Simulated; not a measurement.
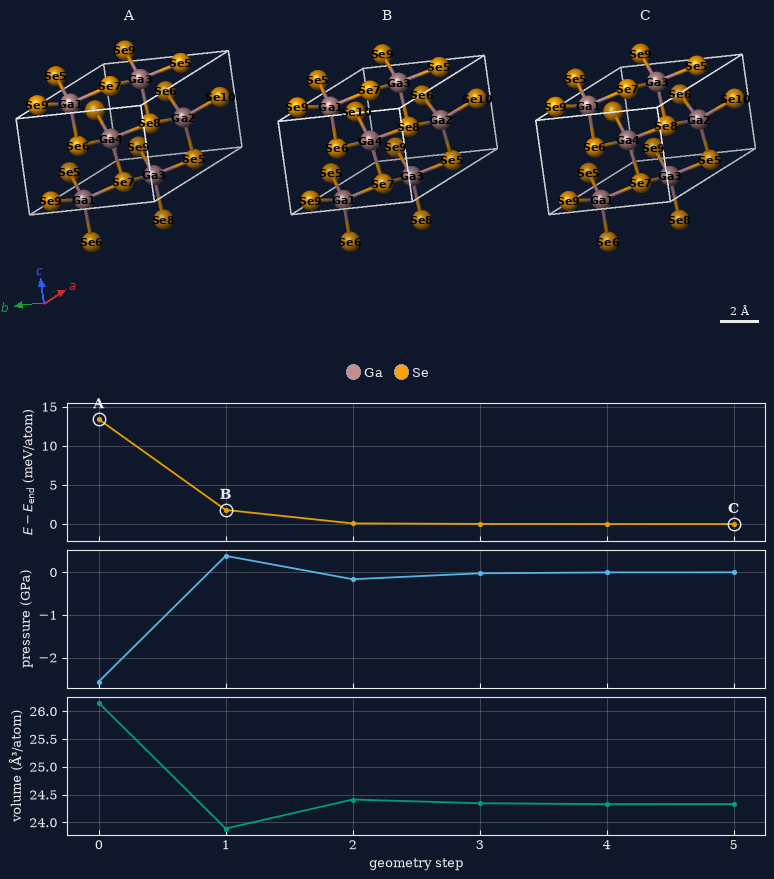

Frames of a relaxation of crystalline Ga2Se3 (set up in Cc), marked on the history of the run. A ball-and-stick model of the cell of the calculation, seen from a free direction.

Case: relaxed again under DFT PBEsol, scalar-relativistic, plane waves, PAW.

All numbers below come from DFT PBEsol, scalar-relativistic, plane waves, PAW. (plane-wave cutoff 420 eV; k-point mesh 6 × 6 × 4; occupations gaussian; smearing width 0.02 eV; no spin polarisation; cell and atoms relaxed; force threshold 0.005 eV/Å; at most 50 steps)

Q: What happens along the run?

A: The run was cut off at its time limit before it had confirmed the relaxation, so the last structure need not be the relaxed one. The largest moves relative to the cell, 0.067 Å, are those of Se5 and Se6. Se5 goes roughly along [3 −1 −1]. Largest moves by element: Se 0.067 Å, Ga 0.012 Å. Cell: a = b 6.890 → 6.707 Å (−2.7 %), c 6.768 → 6.638 Å (−1.9 %), α 99.1° → 99.2°, β 99.1° → 99.2°, γ 120.8° → 120.6°. Volume −7.0 %. Near-neighbour distances that change, for instance: Ga1–Se5 2.504 → 2.463 Å, Ga1–Se7 2.489 → 2.453 Å, Ga1–Se6 2.485 → 2.450 Å, Ga3–Se8 2.490 → 2.458 Å. Bond angles that change, for instance: Ga1–Se5–Ga3 110.7° → 108.5°. The space group stays Cc (No. 9). After 5 geometry steps the energy has fallen by 13.4 meV per atom. The largest force component goes from 0.13 to 0.0027 eV/Å. Pressure: −2.56 GPa at the start and 0.00 GPa at the end. From step 0 to 1: Se atoms move most (0.09 Å), volume −8.6 %, energy −11.6 meV per atom. From step 1 to 5: Se atoms move most (0.04 Å), volume +1.8 %, energy −1.8 meV per atom.

Time and hardware: the PBEsol cell relaxation behind this (10 atoms in its input) was stopped at its time limit after 10 min of wall time on 2 threads of Intel Xeon at 2.5 GHz (Skylake/Cascade Lake), with a peak memory of 1.1 GiB. Launch command: `dft run input.yaml --threads 2 --pin off --max-ram 5120MiB --backend cpu --events-out ev --progress --plain --runs-dir out`. The host was shared, so the time is rough. The program was a development build.
